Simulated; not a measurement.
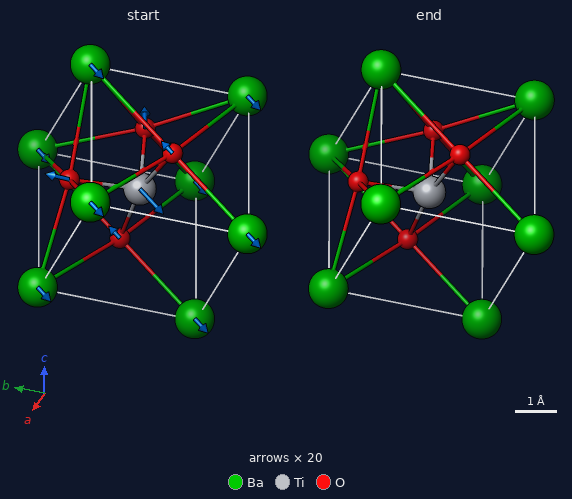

The structure of solid BaTiO₃ (built on the database structure type) before (left) and after (right) a relaxation, at one scale. The blue arrows give the displacements (the part carried along by the change of the cell is left out), magnified 20 times.

A ball-and-stick model of the cell of the calculation, seen from a free direction.

Level of theory: DFT, PBEsol, plane waves, PAW. Settings: plane-wave cutoff 420 eV; k-point mesh 6 × 6 × 6; occupations fermi dirac; smearing width 0.02 eV; no spin polarisation; cell and atoms relaxed; force threshold 0.005 eV/Å.

Summarise the run.

Answer. The energy falls by 12.7 meV per atom in 8 accepted moves (11 points after the start). Largest force component: 0.08 eV/Å at the start, 0.0014 eV/Å at the end. Pressure: −5.82 GPa at the start and −0.01 GPa at the end. The line search rejected the trial step at point 3 of the run, counted from 0. At 2 points the geometry stayed and the basis and grid were re-selected for the new cell (energy shift of 1.8 meV per atom at most each time). The atom that moves furthest relative to the cell is the Ti atom (0.045 Å along [0 −1 −1]). By element the largest moves are Ti 0.045 Å, O 0.033 Å, Ba 0.026 Å. Cell: a 3.973 → 3.950 Å (−0.6 %), b = c 4.105 → 4.008 Å (−2.4 %), α 89.5° → 89.8°. Volume −5.3 %. Near-neighbour distances that change, for instance: Ba–O 3.057 → 2.929 Å, O–Ti 2.269 → 2.148 Å, Ba–Ti 3.606 → 3.519 Å, Ba–O 2.894 → 2.830 Å. Bond angles that change, for instance: Ti–O–Ti 166.5° → 170.6°, O–Ti–O 166.5° → 170.6°, Ba–O–Ba 173.8° → 176.0°. The space group stays Amm2 (No. 38). The run took 34 s on 4 threads of Arm Neoverse V1, with other jobs on the host, peak memory 0.49 GiB.
